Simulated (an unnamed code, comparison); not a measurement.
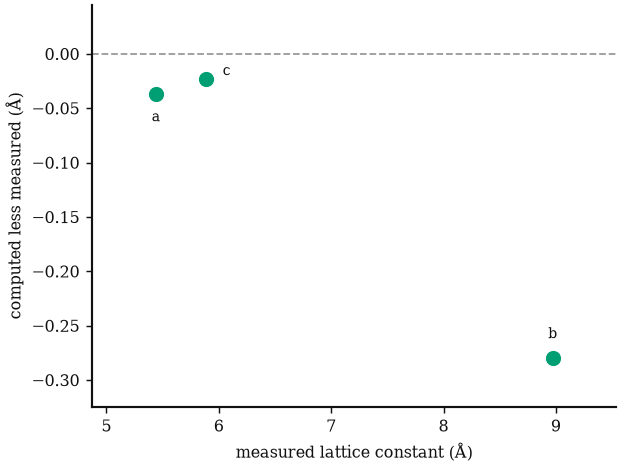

The picture above shows the comparison of calculated and measured values of the lattice constant for CuCrO₄, space group Cmcm (No. 63). The deviations are plotted against the measured values.

Method: density functional and related methods for the ideal system with static nuclei, beside a published experiment (unnamed code).

measurement temperature 300 K; method r2SCAN+D3(BJ); wave cutoff 500 eV; k mesh 6x6x4.

The measurement: x-ray powder diffraction, Rietveld; powder.

How well does the calculation follow the measurement?

Answer. The mean deviation, computed less measured, is −0.113 Å and the mean absolute deviation 0.113 Å; every computed value is too low.

Which value is missed most?

Answer. The largest miss is that of b: 8.693 computed against 8.972 Å measured.

Notes kept with the whole set of runs made for this paper; some concern runs or levels that aren't shown here:
- Runs in an order other than the parallel one start from the cell relaxed with parallel moments.
- Several PBE+D3(BJ) runs start on purpose from the saved state of the run before and warn of a different spin seed; their moments stay within 0.005 μB of the ground state's.
- Several PBE+U+D3(BJ) runs start on purpose from the saved state of the run before and warn of a different spin seed; their moments stay within 0.005 μB of the ground state's.
- Several r2SCAN+D3(BJ) runs start on purpose from the saved state of the run before and warn of a different spin seed; their moments stay within 0.005 μB of the ground state's.
- Under +U the open shells can settle in a state that is not the lowest; the run searched for lower states on a coarse mesh only.
- the start cell is a database cell that was itself relaxed by computation, not a measured one; it is no yardstick for the cells computed here.

Wall time of the runs with 12 atoms in the input, where recorded: PBE+U+D3(BJ) cell relaxation, 44 s on 8 threads of Intel Xeon at 2.1 GHz (Emerald Rapids); r2SCAN+D3(BJ) cell relaxation, 62 s on 8 threads of Arm Neoverse V1; PBE+D3(BJ) cell relaxation, 3 min on 4 threads of Arm Neoverse V1. Launch command of the longest: `dft run input.yaml --threads 4 --pin off --max-ram 10240MiB --backend cpu --events-out ev --progress --plain --runs-dir out`. The times give a sense of scale, and aren't a controlled comparison. The hosts were shared, and the unnamed code was a development build.
